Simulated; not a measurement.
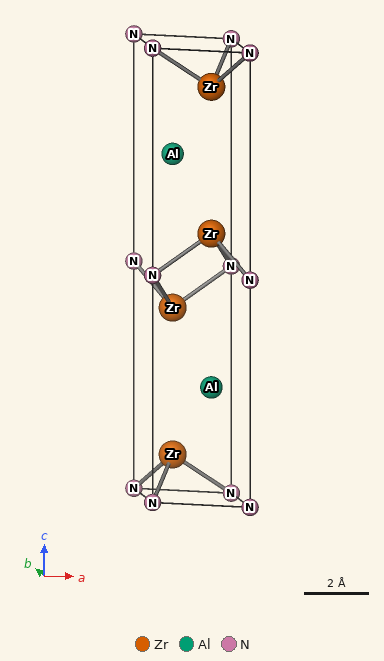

Normal modes of crystalline Zr2AlN, space group P6₃/mmc (No. 194), at the zone centre. A ball-and-stick model of the cell of the calculation, seen slightly off an axis. Only the shorter bonds are drawn.

Level of theory: DFT PBE, scalar-relativistic, plane waves, PAW.

Input
```yaml
crystal:
  lattice:
    - [3.2523397072, 0.0, 0.0]
    - [-1.6261698536, 2.8166088082, 0.0]
    - [0.0, 0.0, 14.4249502392]
  atoms:
    - { symbol: Zr, position: [0.6666666667, 0.3333333333, 0.5884135018] }
    - { symbol: Zr, position: [0.3333333333, 0.6666666667, 0.0884135018] }
    - { symbol: Zr, position: [0.3333333333, 0.6666666667, 0.4115864982] }
    - { symbol: Zr, position: [0.6666666667, 0.3333333333, 0.9115864982] }
    - { symbol: Al, position: [0.6666666667, 0.3333333333, 0.25] }
    - { symbol: Al, position: [0.3333333333, 0.6666666667, 0.75] }
    - { symbol: "N", position: [0.0, 0.0, 0.5] }
    - { symbol: "N", position: [0.0, 0.0, 0.0] }
basis:
  ecutwfc: 420
kpoints:
  mp_grid: { grid: [12, 12, 4] }
hamiltonian:
  xc: pbe
scf:
  occupations: { method: fermi_dirac, width: 0.15 }
output:
  eigenvalues: true
phonons:
  method: dfpt
  eigenvectors: true
```

Run as
```bash
dft run input.yaml --threads 1 --pin off --max-ram 2560MiB --backend cpu --events-out ev --progress --plain --runs-dir out
```

The frequencies depend somewhat on the k-mesh and the smearing.

Q: List the optical modes.

A: The calculation's cell holds 8 atoms, so there are 21 optical modes, in 13 levels when close ones are counted together. No level is unstable.

```tsv
level	symmetry	frequency (cm⁻¹)	activity
1	E₂u	74	silent
2	B₂u	113	silent
3	E₂g	126	Raman-active
4	E₁g	152	Raman-active
5	E₁u	171	infrared-active
6	E₂g	177	Raman-active
7	B₁g	199	silent
8	A₁g	245	Raman-active
9	B₁g	322	silent
10	A₂u	323	infrared-active
11	B₂u	458	silent
12	A₂u	461	infrared-active
13	4-fold	506	not assigned
```

In this calculation the crystal has no gap, so free carriers would screen its infrared response.

The displacement patterns (one member of each degenerate set), 6 of the levels:

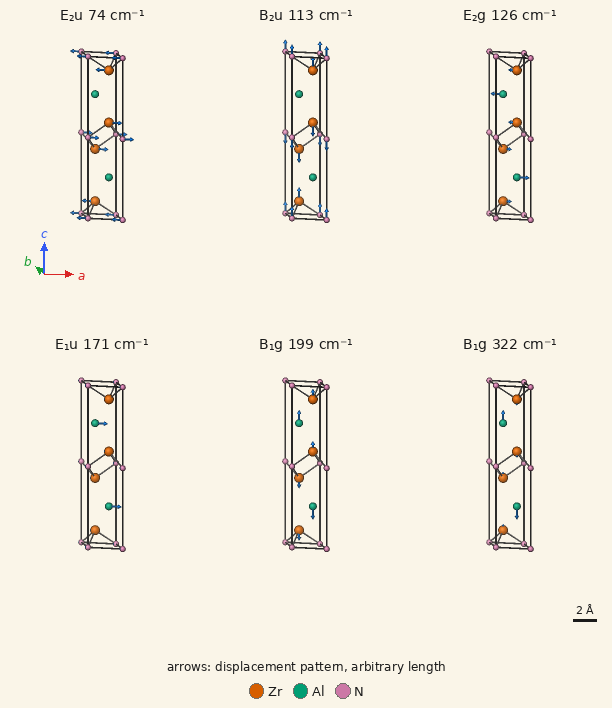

Limits of the set-up: without a dispersion correction the spacing of layers or molecules that only dispersion holds together is unreliable.

Timing: a run of the PBE phonon calculation behind this needed 4.1 min (wall time) on one thread of AMD EPYC 9R45 (Zen 5), with a peak memory of 1.6 GiB. The host was shared with other jobs. The program was a development build.
